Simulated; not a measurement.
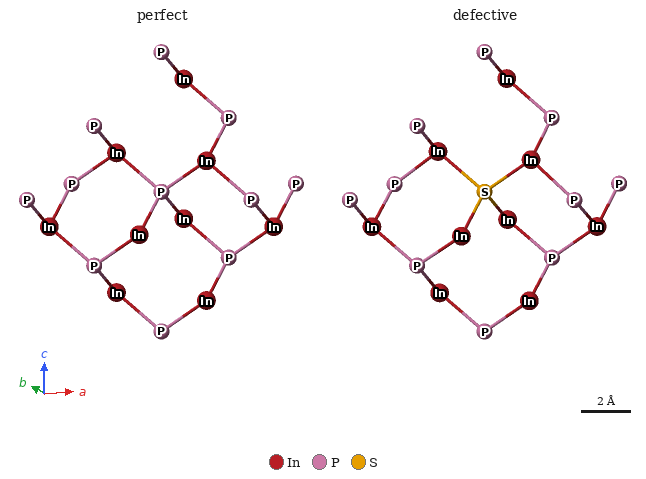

Left: perfect InP. Right: the same region with one point defect, after relaxing the atoms in a supercell of 54 sites. The picture is a ball-and-stick view of the atoms within 6.0 Å of one point, in a slice 4.2 Å thick across the line of sight, seen slightly off an axis.

Method: DFT, PBE, plane-wave PAW, default files, scalar-relativistic, frozen cores. Set-up: plane-wave cutoff 420 eV; k-point mesh 3 × 3 × 3; occupations fermi dirac; smearing width 0.01 eV; no spin polarisation. A uniform background neutralises the charged cell. The axes drawn are those of the host's conventional cell.

**Which defect is it?**

A phosphorus atom is replaced by sulfur.

The charge state of the cell is +1.

**What does the relaxation do around it?**

In the host the P atom has 4 In at 2.54 Å; the S atom ends with 4 In at 2.63 Å. Of the host's atoms, an indium atom moves furthest from its site, by 0.09 Å. Relaxing the atoms from the host's sites lowers the energy by 0.18 eV.

Limits of the set-up: the cell is charged, on a uniform background, and energies carry no finite-size correction.

The run behind this (54 atoms in its input) took 3.2 min (wall time) on 4 threads of Intel Xeon Platinum 8375C (Ice Lake), with a peak memory of 6.5 GiB. The command was `dft run input.yaml --threads 4 --pin off --max-ram 8192MiB --backend cpu --events-out ev --progress --plain --runs-dir out`. The machine was shared, so the time is rough. The program was a development build.
